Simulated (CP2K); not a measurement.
# AgI: 6 runs along one coordinate

System: AgI (Fm-3m, 2 atoms in the cell).
Method: Kohn-Sham DFT of a periodic cell, PBE, GTH-PBE with UZH-TZVP basis, no spin polarisation (CP2K 2026.2).

The 6 runs differ only in the geometry, by an even scaling of the cell at fixed fractional positions. The structure derives from a Materials Project entry.

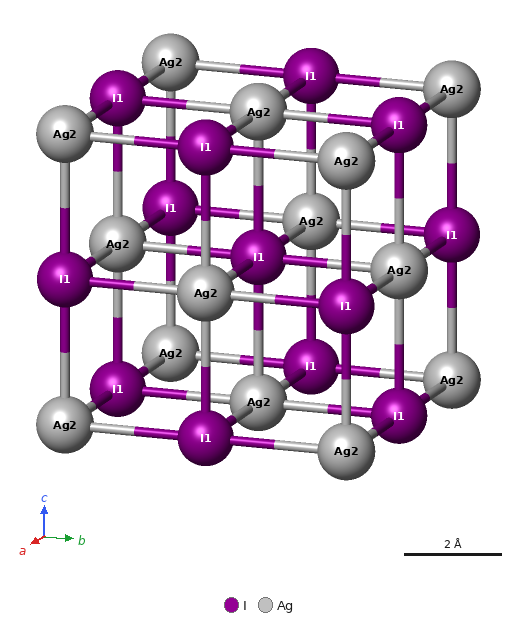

Figure 1. The structure of run 4 (ball-and-stick view of the cell 4 times as large as that of the calculation, set on its symmetry axes, seen slightly off an axis; atoms are numbered from 1 in the order of the input).

## Input of run 4
```
&GLOBAL
  PROJECT agi_eos
  RUN_TYPE ENERGY_FORCE
  PRINT_LEVEL LOW
&END GLOBAL
&FORCE_EVAL
  METHOD QS
  STRESS_TENSOR ANALYTICAL
  &DFT
    BASIS_SET_FILE_NAME BASIS_MOLOPT_UZH
    POTENTIAL_FILE_NAME POTENTIAL_UZH
    WFN_RESTART_FILE_NAME previous-RESTART.kp
    &MGRID
      CUTOFF 450
      REL_CUTOFF 60
      NGRIDS 4
    &END MGRID
    &QS
      METHOD GPW
      EPS_DEFAULT 1.0E-10
    &END QS
    &KPOINTS
      SCHEME MONKHORST-PACK 8 8 8
      GAMMA_CENTERED T
      SYMMETRY T
      SYMMETRY_BACKEND SPGLIB
    &END KPOINTS
    &SCF
      SCF_GUESS RESTART
      EPS_SCF 1.0E-6
      MAX_SCF 100
      ADDED_MOS 13
      CHOLESKY OFF
      EPS_EIGVAL 1.0E-7
      &DIAGONALIZATION ON
        ALGORITHM STANDARD
      &END DIAGONALIZATION
      &MIXING ON
        METHOD BROYDEN_MIXING
        ALPHA 0.4
        BETA 1.5
        NBUFFER 8
      &END MIXING
      &SMEAR ON
        METHOD FERMI_DIRAC
        ELECTRONIC_TEMPERATURE 580.23
      &END SMEAR
    &END SCF
    &XC
      &XC_FUNCTIONAL
        &GGA_X_PBE
        &END GGA_X_PBE
        &GGA_C_PBE
        &END GGA_C_PBE
      &END XC_FUNCTIONAL
    &END XC
    &PRINT
      &KPOINTS ON
      &END KPOINTS
      &MULLIKEN ON
      &END MULLIKEN
      &MO ON
        ENERGIES T
        OCCUPATION_NUMBERS T
        &EACH
          QS_SCF 0
        &END EACH
        ADD_LAST NUMERIC
      &END MO
    &END PRINT
  &END DFT
  &SUBSYS
    &CELL
      ABC 4.3910309309 4.3910309310 4.3910309309
      ALPHA_BETA_GAMMA 59.9999999994 59.9999999993 59.9999999997
      PERIODIC XYZ
    &END CELL
    &COORD
      SCALED
      I   0.5000000000 0.5000000000 0.5000000000
      Ag  0.0000000000 0.0000000000 0.0000000000
    &END COORD
    &KIND I
      BASIS_SET TZVP-MOLOPT-PBE-GTH-q7
      POTENTIAL GTH-PBE-q7
    &END KIND
    &KIND Ag
      BASIS_SET TZVP-MOLOPT-PBE-GTH-q11
      POTENTIAL GTH-PBE-q11
    &END KIND
    &PRINT
      &ATOMIC_COORDINATES ON
      &END ATOMIC_COORDINATES
      &CELL ON
      &END CELL
    &END PRINT
  &END SUBSYS
  &PRINT
    &FORCES ON
    &END FORCES
    &STRESS_TENSOR ON
    &END STRESS_TENSOR
  &END PRINT
&END FORCE_EVAL
```

Command:
```bash
OMP_NUM_THREADS=1 cp2k.psmp -i agi_eos.inp -o agi_eos.out
```

Run 3 has the same physical settings and fractional positions; its lattice vectors (Å) are:
```
   4.332865    0.000000    0.000000
   2.166432    3.752371    0.000000
   2.166432    1.250790    3.537769
```

## Results, with one run withheld

| run | volume per atom (Å³) | free energy per atom, from the lowest run given (meV) | pressure (GPa) | gap on the mesh (eV) |
| --- | --- | --- | --- | --- |
| 1 | 27.586 | 15.96 | 2.85 | 0.59 |
| 2 | 28.173 | 7.33 | 1.88 | 0.65 |
| 3 | 28.759 | ? | ? | ? |
| 4 | 29.933 | 0.00 | −0.40 | 0.80 |
| 5 | 30.520 | 2.55 | −0.98 | 0.85 |
| 6 | 31.107 | 7.12 | −1.50 | 0.90 |

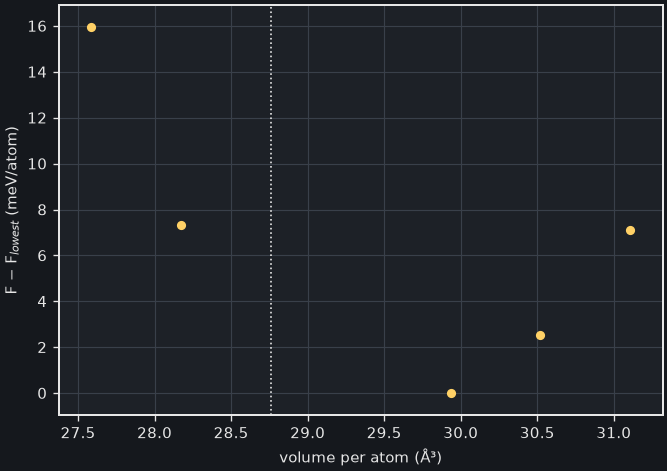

Figure 2. Free energy per atom of the runs given; the dotted line marks run 3.

Estimate the energy of run 3 from the others.

A cubic polynomial in V^(−2/3) (the Birch–Murnaghan form), fitted to the 5 runs given, misses them by under 0.01 meV per atom. With x = V^(−2/3) − 0.10495 Å⁻², it reads F = −0.3637 + 491.12 x + 6.5008e+05 x² + 4.4182e+06 x³ (meV per atom). At run 3 it gives 2.06 meV per atom, and the run itself gives 2.06. The slope of the fit gives a pressure −dF/dV of 1.02 GPa there, and the run prints 1.02 GPa. The fit has its minimum at 29.572 Å³ per atom, where V d²F/dV² gives 34 GPa: the bulk modulus at this level, since symmetry fixes the shape and the positions. The gap on the mesh goes, without turning, from 0.59 eV in run 1 to 0.90 eV in run 6; run 3 has 0.70 eV. These are gaps of this functional on this mesh, which can miss the band edges; they aren't the measured gap.

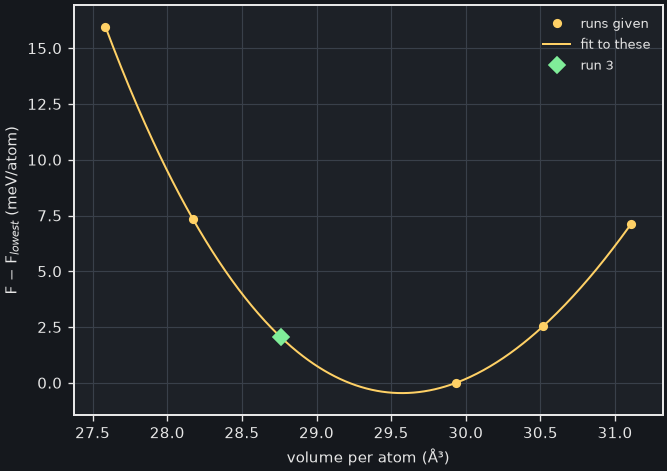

Figure 3. The fit and the withheld run.

## Some lines of the output (run 3)
```
[...]
 CELL| Volume [angstrom^3]:                                            57.518877
 CELL_REF| Volume [angstrom^3]:                                        57.518877
                        Smear method:                                FERMI_DIRAC
  Step     Update method      Time    Convergence         Total energy    Change
  Fermi energy:                                                 0.16015162850440
  Total energy:                                               -48.60888611087387
  Total energy (extrapolated to T->0):                        -48.60888569917465
 MO| E(Fermi):            0.160152 a.u.          4.357947 eV
 MO| Band gap:            0.125756 a.u.          3.421997 eV
 MO| Band gap:            0.119087 a.u.          3.240530 eV
 MO| Band gap:            0.155637 a.u.          4.235108 eV
```

Time and hardware: 6 timed runs behind this (PBE single point; inputs of 2 atoms) took 34 to 49 s of wall time each (median 47 s), on one thread of Arm Neoverse V1. The hosts were shared with other jobs, which can slow a run.
